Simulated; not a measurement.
**SnSe2: 6 runs along one coordinate**

System: SnSe2 (3 atoms in the cell).
Method: Kohn-Sham DFT of a periodic cell, PBEsol, built-in PAW, no spin polarisation.

The 6 runs differ only in the geometry, by an even scaling of the cell at fixed fractional positions. The structure derives from an entry of the Crystallography Open Database.

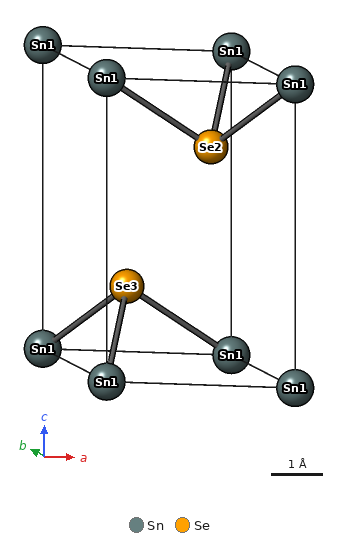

Figure 1. The structure of run 4 (ball-and-stick view of the cell of the calculation, seen slightly off an axis; atoms are numbered from 1 in the order of the input).

**Input of run 4**
```yaml
crystal:
  lattice:
    - [3.8362391461, 0.0, 0.0]
    - [-1.9181195731, 3.3222805555, 0.0]
    - [0.0, 0.0, 6.1766369459]
  atoms:
    - { symbol: Sn, position: [0.0, 0.0, 0.0] }
    - { symbol: Se, position: [0.6666666667, 0.3333333333, 0.751] }
    - { symbol: Se, position: [0.3333333333, 0.6666666667, 0.249] }
hamiltonian:
  xc: pbesol
  pseudopotentials: { kind: paw }
kpoints:
  mp_grid: { grid: [8, 8, 5] }
scf:
  occupations: { method: fermi_dirac, width: 0.05 }
output:
  forces: true
  stress: true
  eigenvalues: true
```

Command:
```bash
dft run input.yaml --threads 2 --pin off --max-ram 5632MiB --backend cpu --events-out ev --progress --plain --runs-dir out
```

Lattice vectors (Å) and fractional positions of run 4:
```
   3.836239    0.000000    0.000000
  -1.918120    3.322281    0.000000
   0.000000    0.000000    6.176637
Sn  0.000000  0.000000  0.000000
Se  0.666667  0.333333  0.751000
Se  0.333333  0.666667  0.249000
```

Run 2 differs from it as follows:
```diff
-    - [3.8362391461, 0.0, 0.0]
-    - [-1.9181195731, 3.3222805555, 0.0]
-    - [0.0, 0.0, 6.1766369459]
+    - [3.7594936861, 0.0, 0.0]
+    - [-1.8797468431, 3.2558170375, 0.0]
+    - [0.0, 0.0, 6.0530709152]
```

**Results, with one run withheld**

| run | volume per atom (Å³) | free energy per atom, from the lowest run given (meV) | pressure (GPa) | gap on the mesh (eV) |
| --- | --- | --- | --- | --- |
| 1 | 24.182 | 55.92 | 7.95 | 0.81 |
| 2 | 24.697 | ? | ? | ? |
| 3 | 25.212 | 17.58 | 4.13 | 0.77 |
| 4 | 26.241 | 1.29 | 1.06 | 0.71 |
| 5 | 26.755 | 0.00 | −0.23 | 0.69 |
| 6 | 27.270 | 2.64 | −1.39 | 0.66 |

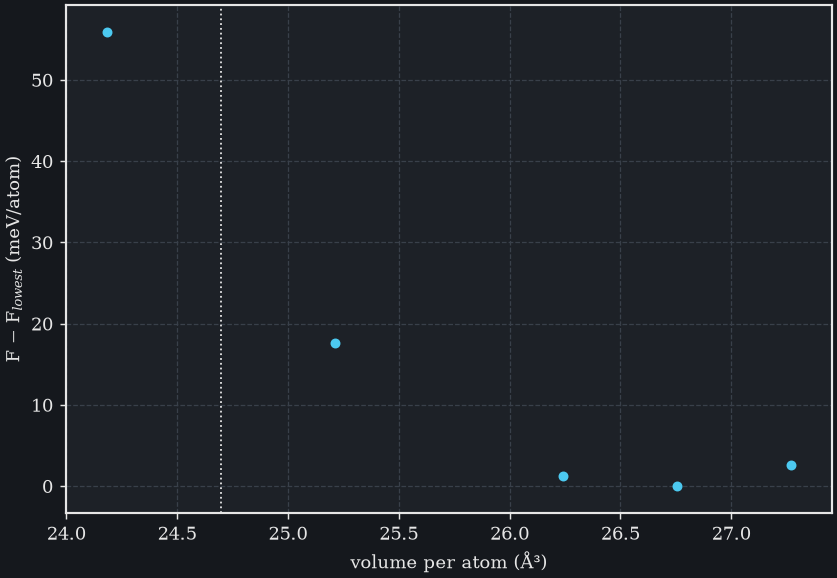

Figure 2. Free energy per atom of the runs given; the dotted line marks run 2.

Fit the runs given and predict run 2.

A cubic polynomial in V^(−2/3) (the Birch–Murnaghan form), fitted to the 5 runs given, misses them by under 0.01 meV per atom. With x = V^(−2/3) − 0.11426 Å⁻², it reads F = 4.6473 + 4299.1 x + 9.8562e+05 x² + 2.9951e+06 x³ (meV per atom). At run 2 it gives 33.68 meV per atom, and the run itself gives 33.69. The slope of the fit gives a pressure −dF/dV of 5.93 GPa there, and the run prints 5.93 GPa. The fit has its minimum at 26.659 Å³ per atom, where V d²F/dV² gives 64.8 GPa. Cell shape and fractional positions are held, so this is the stiffness under even scaling; the relaxed bulk modulus wasn't computed and can be far lower in a crystal of layers, chains or molecules like this one. The gap on the mesh goes, without turning, from 0.81 eV in run 1 to 0.66 eV in run 6; run 2 has 0.79 eV. These are gaps of this functional on this mesh, which can miss the band edges; they aren't the measured gap.

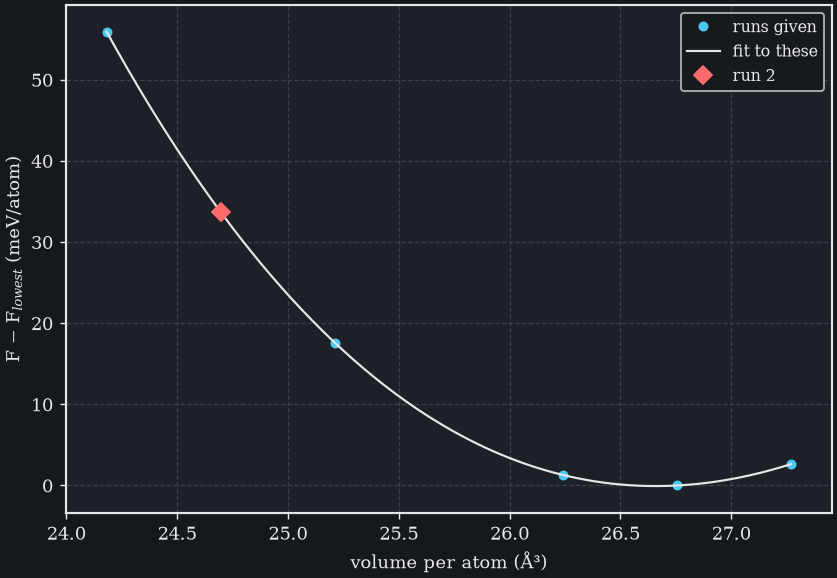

Figure 3. The fit and the withheld run.

**Output, shortened to warnings, some set-up lines, iterations and results (run 2)**
```
Basis set: ecut = 420 eV, 1437 PW (Γ), exchange–correlation on 54×54×90 points (8 copies of the dense FFT grid, shifted against one another)
Symmetry: 12 space group operations
k-points: 40 of 320
Initial density: superposition of atomic densities (neutral atoms: chi_scale 0, normalization atom), corrected by the library's trained network
[...]
SCF iter   1: F=—  HF=-16799.106044 eV  |F-HF|=—  |Δ(HF+E_count)|=         —  Δρ=2.33e-3  dr2=3.63e-3  ethr=1.77e-3  ⟨swp⟩=6.5  Hψ=4998  notcnv=0
SCF iter   2: F=—  HF=-16799.102893 eV  |F-HF|=—  |Δ(HF+E_count)|=   3.15e-3  Δρ=1.15e-3  dr2=8.11e-4  ethr=7.90e-6  ⟨swp⟩=3.0  Hψ=2431  notcnv=0  defer=4
SCF iter   3: F=—  HF=-16799.102838 eV  |F-HF|=—  |Δ(HF+E_count)|=   5.43e-5  Δρ=3.43e-4  dr2=7.06e-5  ethr=1.76e-6  ⟨swp⟩=2.3  Hψ=1609  notcnv=0  defer=4
SCF iter   4: F=—  HF=-16799.102854 eV  |F-HF|=—  |Δ(HF+E_count)|=   1.59e-5  Δρ=1.30e-4  dr2=1.13e-5  ethr=1.54e-7  ⟨swp⟩=2.0  Hψ=1618  notcnv=0  defer=4
SCF iter   5: F=—  HF=-16799.102862 eV  |F-HF|=—  |Δ(HF+E_count)|=   7.44e-6  Δρ=2.54e-5  dr2=7.50e-7  ethr=2.46e-8  ⟨swp⟩=2.0  Hψ=1337  notcnv=0  defer=4
SCF iter   6: F=-16799.102862 eV  HF=-16799.102862 eV  |F-HF|=1.41e-7  |Δ(HF+E_count)|=   4.88e-7  Δρ=9.58e-6  dr2=8.83e-8  ethr=2.17e-10  ⟨swp⟩=7.5  Hψ=5304  notcnv=0
SCF 1 converged in 6 iterations: F = -16799.102862 eV  dr2 = 8.83e-8
SCF converged after 6 iterations
Free energy (F): -16799.102862 eV
Harris-Foulkes:  -16799.102862 eV  (|F-HF|=1.41e-7)
Internal energy: -16799.102840 eV  (E = F + TS)
E sigma→0 (E₀):  -16799.102851 eV
Entropy (-TS):   -0.000023 eV (-0.008 meV/atom)
Fermi energy:    9.017804 eV
--- Per-component energies (eV) ---
  E_band       = -839.495056
  E_kinetic    = 428.867227
  E_local      = -6006.780450  (includes V_loc(G=0)·N_el)
  E_nonlocal   = -1214.583881
  E_hartree    = 3086.643468
  E_xc         = -586.240288
  E_vxc        = -293.969579  (∫ρ·V_xc dr)
  E_paw        = -7805.542627  (= ΣΔE_a)
  E_vpaw       = 73.680000  (= ΣTr[D̂ρ^β])
  E_aug_tail   = -0.001198  (compensation charges beyond the density's cutoff)
  E_ewald      = -4703.766831
  E_core_change = 2.301741  (= ΣΔE_core)
  E_smearing   = -0.000023  (= −TS)
  E_closure    = 0.000000  (closes the sum)
  Σ components = -16799.102862   (vs F -16799.102862, Δ=0.00e0)
--- Forces (eV/Å), atoms counted from 1 ---
  atom   1  Sn     0.00000000    -0.00000000     0.00000000
  atom   2  Se     0.00000000    -0.00000000    -1.03033992
  atom   3  Se     0.00000000     0.00000000     1.03033992
  max |Σ_I F_I| component: 2.22e-16 eV/Å
--- Stress (GPa, compression-positive) ---
        5.352852      -0.000000      -0.000000
       -0.000000       5.352852       0.000000
        0.000000       0.000000       7.093313
  P = ⅓ Tr σ = 5.9330 GPa (59.330 kbar)
```
